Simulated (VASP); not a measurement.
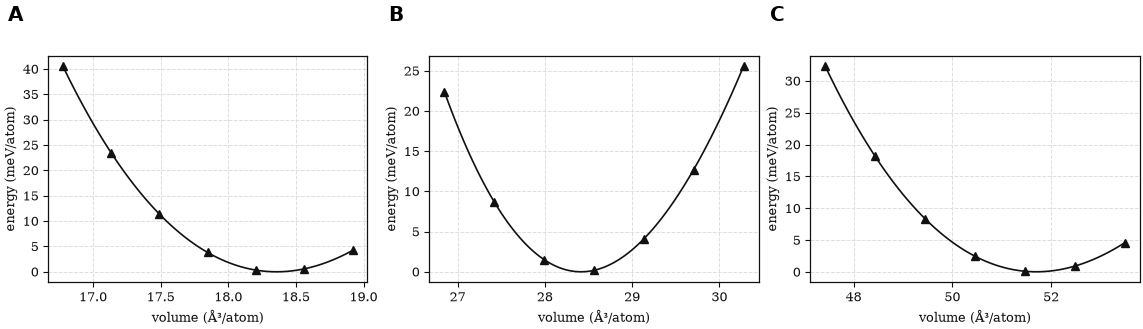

Each panel shows the energy against volume for one of these solids: GeP, I4mm (No. 107); NbTe₂, P-3m1 (No. 164); SnSe, P4/nmm (No. 129).

How it was computed, with VASP 6.6.1: plane-wave DFT, no spin polarisation; energies at scaled volumes of the given cell, shape and fractions fixed, counted from the fit's minimum, third-order Birch-Murnaghan fit. Level: PBE.

> Match the panels to the solids.

A is GeP (energy from 0.31 meV/atom to 40.52 meV/atom, V0 18.36 Å³/atom, B0 82.4 GPa); B is NbTe₂ (energy from 0.18 meV/atom to 25.54 meV/atom, V0 28.41 Å³/atom, B0 75.2 GPa); C is SnSe (energy from 0.08 meV/atom to 32.29 meV/atom, V0 51.7 Å³/atom, B0 25.1 GPa).

For GeP, limits of the calculation: the atomic fractions, and in a volume scan the shape, are frozen while scaling, which makes layered, chain and framework solids too stiff.

For NbTe₂, limits of the calculation: the atomic fractions, and in a volume scan the shape, are frozen while scaling, which makes layered, chain and framework solids too stiff.

For SnSe, limits of the calculation: the atomic fractions, and in a volume scan the shape, are frozen while scaling, which makes layered, chain and framework solids too stiff.

Wall times with 2 to 4 atoms in the input: PBE single point (3 runs), 56 s to 2.1 min each; PBE equation of state (21 runs), 50 s to 13 min each. They ran on one MPI rank of AMD EPYC 7R43 (Zen 3) or Intel Xeon Platinum 8488C (Sapphire Rapids). Launch command: `mpirun -np 1 vasp_std > vasp.out`. Each time covers all that its run computed. The hosts were shared with other jobs.
